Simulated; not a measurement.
## Two runs on Al$_{3}$GaN$_{4}$

System: Al$_{3}$GaN$_{4}$ (P-43m, 8 atoms in the cell).
Method of run A: DFT PBEsol, scalar-relativistic, plane waves, PAW, no spin polarisation.

The structure derives from a Materials Project entry. Text and figures count atoms from 1; the logs count them from 0 in places.

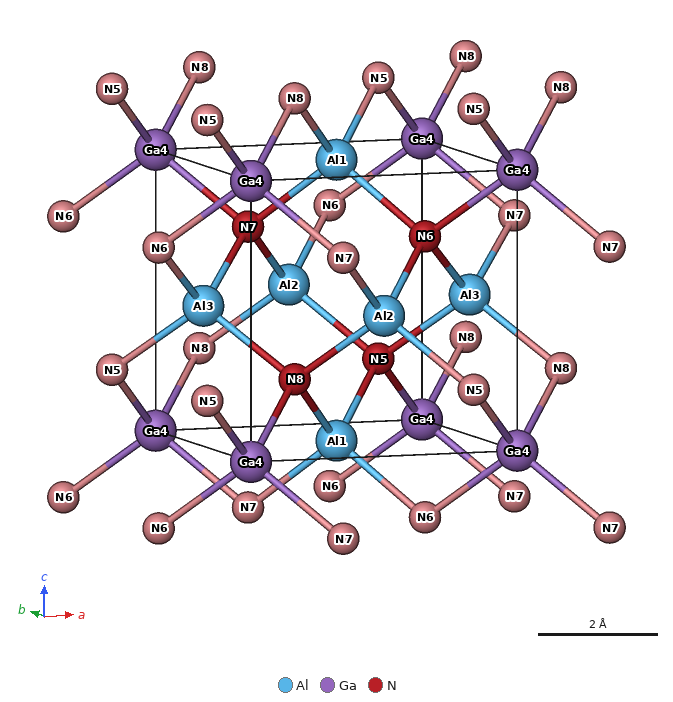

Fig. 1: The structure as given in the input (ball-and-stick view of the cell of the calculation, seen slightly off an axis; neighbours outside the cell are drawn fainter; atoms are numbered from 1 in the order of the input). An atom can appear more than once, as a periodic image. Near neighbours in the periodic cell (some may lie outside the picture): Al has 4 N at 2.05 Å; Ga has 4 N at 2.10 Å; N has 3 Al at 2.05 Å and 1 Ga at 2.10 Å.

**Input, run A**
```yaml
crystal:
  lattice:
    - [4.7595544276, 0.0, 0.0]
    - [0.0, 4.7595544276, 0.0]
    - [0.0, 0.0, 4.7595544276]
  atoms:
    - { symbol: Al, position: [0.5, 0.5, 0.0] }
    - { symbol: Al, position: [0.5, 0.0, 0.5] }
    - { symbol: Al, position: [0.0, 0.5, 0.5] }
    - { symbol: Ga, position: [0.0, 0.0, 0.0] }
    - { symbol: "N", position: [0.7447077174, 0.7447077174, 0.2552922826] }
    - { symbol: "N", position: [0.7447077174, 0.2552922826, 0.7447077174] }
    - { symbol: "N", position: [0.2552922826, 0.7447077174, 0.7447077174] }
    - { symbol: "N", position: [0.2552922826, 0.2552922826, 0.2552922826] }
basis:
  ecutwfc: 420
kpoints:
  mp_grid: { grid: [6, 6, 6] }
hamiltonian:
  xc: pbesol
scf:
  occupations: { method: gaussian, width: 0.05 }
output:
  forces: true
  stress: true
  eigenvalues: true
```

Command:
```bash
dft run input.yaml --threads 2 --pin off --max-ram 5120MiB --backend cpu --events-out ev --progress --plain --runs-dir out
```

Hardware: 2 threads of AMD EPYC (Zen 3), 189 GiB of memory available, shared host.

**Output, shortened to warnings, some set-up lines, iterations and results (run A)**
```
Basis set: ecut = 420 eV, 2103 PW (Γ), exchange–correlation on 64×64×64 points (8 copies of the dense FFT grid, shifted against one another)
Symmetry: 24 space group operations
k-points: 20 of 216 (time reversal used)
Initial density: superposition of atomic densities (neutral atoms: chi_scale 0, normalization atom), corrected by the library's trained network
[...]
SCF iter   1: F=—  HF=-6838.211152 eV  |F-HF|=—  |Δ(HF+E_count)|=         —  Δρ=1.11e-2  dr2=1.51e-1  ethr=1.77e-3  ⟨swp⟩=7.3  Hψ=2830  notcnv=0
SCF iter   2: F=—  HF=-6838.176383 eV  |F-HF|=—  |Δ(HF+E_count)|=   3.48e-2  Δρ=3.40e-3  dr2=1.70e-2  ethr=3.58e-4  ⟨swp⟩=2.5  Hψ=928  notcnv=0  defer=59
SCF iter   3: F=—  HF=-6838.172421 eV  |F-HF|=—  |Δ(HF+E_count)|=   3.96e-3  Δρ=7.99e-4  dr2=4.94e-4  ethr=4.05e-5  ⟨swp⟩=2.0  Hψ=747  notcnv=0  defer=44
SCF iter   4: F=—  HF=-6838.172394 eV  |F-HF|=—  |Δ(HF+E_count)|=   2.70e-5  Δρ=3.10e-4  dr2=9.22e-5  ethr=1.18e-6  ⟨swp⟩=2.0  Hψ=697  notcnv=0  defer=44
SCF iter   5: F=—  HF=-6838.172327 eV  |F-HF|=—  |Δ(HF+E_count)|=   6.71e-5  Δρ=7.52e-5  dr2=4.76e-6  ethr=2.19e-7  ⟨swp⟩=2.0  Hψ=924  notcnv=0  defer=44
SCF iter   6: F=—  HF=-6838.172293 eV  |F-HF|=—  |Δ(HF+E_count)|=   3.44e-5  Δρ=2.31e-5  dr2=5.43e-7  ethr=1.13e-8  ⟨swp⟩=2.0  Hψ=754  notcnv=0  defer=44
SCF iter   7: F=-6838.172293 eV  HF=-6838.172293 eV  |F-HF|=1.18e-9  |Δ(HF+E_count)|=   3.19e-8  Δρ=2.58e-6  dr2=8.40e-9  ethr=2.38e-10  ⟨swp⟩=9.0  Hψ=2344  notcnv=0
SCF 1 converged in 7 iterations: F = -6838.172293 eV  dr2 = 8.40e-9
SCF converged after 7 iterations
Free energy (F): -6838.172293 eV
Harris-Foulkes:  -6838.172293 eV  (|F-HF|=1.18e-9)
Internal energy: -6838.172293 eV  (E = F + TS)
E sigma→0 (E₀):  -6838.172293 eV
Fermi energy:    5.946817 eV
--- Per-component energies (eV) ---
  E_band       = -68.038502
  E_kinetic    = 686.269891
  E_local      = -3278.547329  (includes V_loc(G=0)·N_el)
  E_nonlocal   = 637.056488
  E_hartree    = 1415.591456
  E_xc         = -417.553036
  E_vxc        = -440.551395  (∫ρ·V_xc dr)
  E_paw        = -3805.097312  (= ΣΔE_a)
  E_vpaw       = -503.447488  (= ΣTr[D̂ρ^β])
  E_aug_tail   = 0.000194  (compensation charges beyond the density's cutoff)
  E_ewald      = -2076.925436
  E_core_change = 1.032790  (= ΣΔE_core)
  E_smearing   = -0.000000  (= −TS)
  E_closure    = -0.000000  (closes the sum)
  Σ components = -6838.172293   (vs F -6838.172293, Δ=0.00e0)
--- Forces (eV/Å), atoms counted from 1 ---
  atom   1  Al    -0.00000000    -0.00000000     0.00000000
  atom   2  Al    -0.00000000     0.00000000    -0.00000000
  atom   3  Al    -0.00000000     0.00000000    -0.00000000
  atom   4  Ga    -0.00000000    -0.00000000    -0.00000000
  atom   5  N     -0.02166258    -0.02166258     0.02166258
  atom   6  N     -0.02166258     0.02166258    -0.02166258
  atom   7  N      0.02166258    -0.02166258    -0.02166258
  atom   8  N      0.02166258     0.02166258     0.02166258
  max |Σ_I F_I| component: 1.53e-16 eV/Å
--- Stress (GPa, compression-positive) ---
      -28.436029       0.000000       0.000000
        0.000000     -28.436029      -0.000000
        0.000000      -0.000000     -28.436029
  P = ⅓ Tr σ = -28.4360 GPa (-284.360 kbar)
```

For run B the input was changed thus:
```diff
-  mp_grid: { grid: [6, 6, 6] }
+  mp_grid: { grid: [6, 5, 7] }
+  max_iter: 60
```

How does run B compare with run A?

The free energy of run B is 0.03 meV per atom higher, which comes mainly from the change of mesh; a solver setting shouldn't move a converged energy. The number of SCF iterations is the same. The irreducible k-points go from 20 to 48. On the same kind of shared host run B took about 2.1 times as long.

**Output, shortened to warnings, some set-up lines, iterations and results (run B)**
```
Warning: crystal.symmetry: narrowed to the stabiliser of the k-point mesh — unitary ops 24 → 4; excluded 20 operations that carry a point of the 6×5×7 mesh (shift [0, 0, 0]) off the mesh (the run samples exactly the mesh kpoints.mp_grid names, as under crystal.symmetry.detect: false, and its converged state has the mesh's symmetry, not the crystal's; ε∞, the Born charges and the force constants …
Basis set: ecut = 420 eV, 2103 PW (Γ), exchange–correlation on 64×64×64 points (8 copies of the dense FFT grid, shifted against one another)
Symmetry: 4 space group operations
k-points: 48 of 210 (time reversal used)
Initial density: superposition of atomic densities (neutral atoms: chi_scale 0, normalization atom), corrected by the library's trained network
[...]
SCF iter   1: F=—  HF=-6838.210740 eV  |F-HF|=—  |Δ(HF+E_count)|=         —  Δρ=1.11e-2  dr2=1.51e-1  ethr=1.77e-3  ⟨swp⟩=7.8  Hψ=6936  notcnv=0
SCF iter   2: F=—  HF=-6838.176116 eV  |F-HF|=—  |Δ(HF+E_count)|=   3.46e-2  Δρ=3.41e-3  dr2=1.71e-2  ethr=3.58e-4  ⟨swp⟩=2.5  Hψ=2270  notcnv=0  defer=143
SCF iter   3: F=—  HF=-6838.172183 eV  |F-HF|=—  |Δ(HF+E_count)|=   3.93e-3  Δρ=8.01e-4  dr2=4.87e-4  ethr=4.07e-5  ⟨swp⟩=2.0  Hψ=1800  notcnv=0  defer=104
SCF iter   4: F=—  HF=-6838.172162 eV  |F-HF|=—  |Δ(HF+E_count)|=   2.10e-5  Δρ=3.11e-4  dr2=9.28e-5  ethr=1.16e-6  ⟨swp⟩=2.0  Hψ=1682  notcnv=0  defer=104
SCF iter   5: F=—  HF=-6838.172092 eV  |F-HF|=—  |Δ(HF+E_count)|=   6.99e-5  Δρ=7.60e-5  dr2=4.95e-6  ethr=2.21e-7  ⟨swp⟩=2.0  Hψ=2228  notcnv=0  defer=104
SCF iter   6: F=—  HF=-6838.172057 eV  |F-HF|=—  |Δ(HF+E_count)|=   3.45e-5  Δρ=2.71e-5  dr2=7.02e-7  ethr=1.18e-8  ⟨swp⟩=2.0  Hψ=1816  notcnv=0  defer=104
SCF iter   7: F=-6838.172057 eV  HF=-6838.172057 eV  |F-HF|=1.31e-9  |Δ(HF+E_count)|=   7.31e-9  Δρ=2.62e-6  dr2=8.81e-9  ethr=2.38e-10  ⟨swp⟩=9.2  Hψ=5635  notcnv=0
SCF 1 converged in 7 iterations: F = -6838.172057 eV  dr2 = 8.81e-9
SCF converged after 7 iterations
Free energy (F): -6838.172057 eV
Harris-Foulkes:  -6838.172057 eV  (|F-HF|=1.31e-9)
Internal energy: -6838.172057 eV  (E = F + TS)
E sigma→0 (E₀):  -6838.172057 eV
Fermi energy:    5.946818 eV
--- Per-component energies (eV) ---
  E_band       = -68.038036
  E_kinetic    = 686.272695
  E_local      = -3278.546880  (includes V_loc(G=0)·N_el)
  E_nonlocal   = 637.052954
  E_hartree    = 1415.591282
  E_xc         = -417.553664
  E_vxc        = -440.552234  (∫ρ·V_xc dr)
  E_paw        = -3805.095992  (= ΣΔE_a)
  E_vpaw       = -503.445416  (= ΣTr[D̂ρ^β])
  E_aug_tail   = 0.000194  (compensation charges beyond the density's cutoff)
  E_ewald      = -2076.925436
  E_core_change = 1.032790  (= ΣΔE_core)
  E_smearing   = -0.000000  (= −TS)
  E_closure    = 0.000000  (closes the sum)
  Σ components = -6838.172057   (vs F -6838.172057, Δ=0.00e0)
--- Forces (eV/Å), atoms counted from 1 ---
  atom   1  Al     0.00000000     0.00000000     0.00000000
  atom   2  Al     0.00000000     0.00000000     0.00000000
  atom   3  Al     0.00000000     0.00000000     0.00000000
  atom   4  Ga     0.00000000     0.00000000     0.00000000
  atom   5  N     -0.02163237    -0.02176802     0.02157031
  atom   6  N     -0.02163237     0.02176802    -0.02157031
  atom   7  N      0.02163237    -0.02176802    -0.02157031
  atom   8  N      0.02163237     0.02176802     0.02157031
  max |Σ_I F_I| component: 6.94e-18 eV/Å
--- Stress (GPa, compression-positive) ---
      -28.436661       0.000000       0.000000
        0.000000     -28.436186       0.000000
        0.000000       0.000000     -28.436852
  P = ⅓ Tr σ = -28.4366 GPa (-284.366 kbar)
```

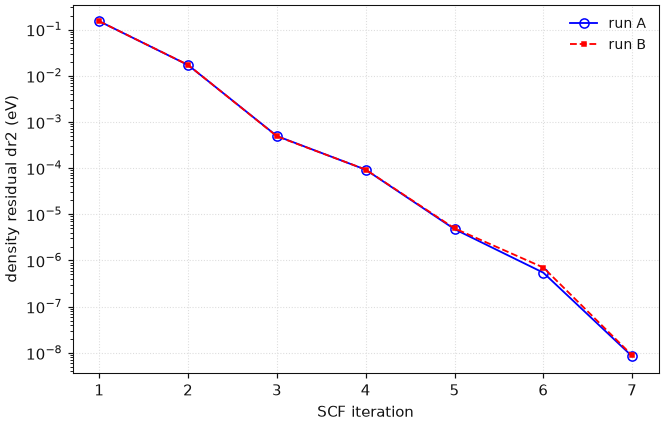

Fig. 2: Convergence of the two runs: density residual dr2 against the SCF iteration. Run A takes 7 iterations in all, and run B takes 7.

**The two runs side by side**

```tsv
quantity	run A	run B
outcome	converged	converged
free energy per atom (eV)	−854.7715	−854.7715
gap on the mesh (eV)	1.69	1.69
pressure (GPa)	−28.44	−28.44
largest force (eV/Å)	0.038	0.038
SCF iterations	7	7
irreducible k-points	20	48
plane waves at Γ	2103	2103
wall time (shared host)	6.7 s	14 s
```

For run A: The cell is under a tension of 28 GPa at this level, so it is not at its volume of zero pressure. For run B: The input was spoiled on purpose: a mesh that breaks the symmetry (`kpoints.mp_grid.grid`). It hardly changed the energy here: the run converged to that of the sound run within 1 meV per atom. Warnings: the k-point mesh lowers the symmetry that the run can use.
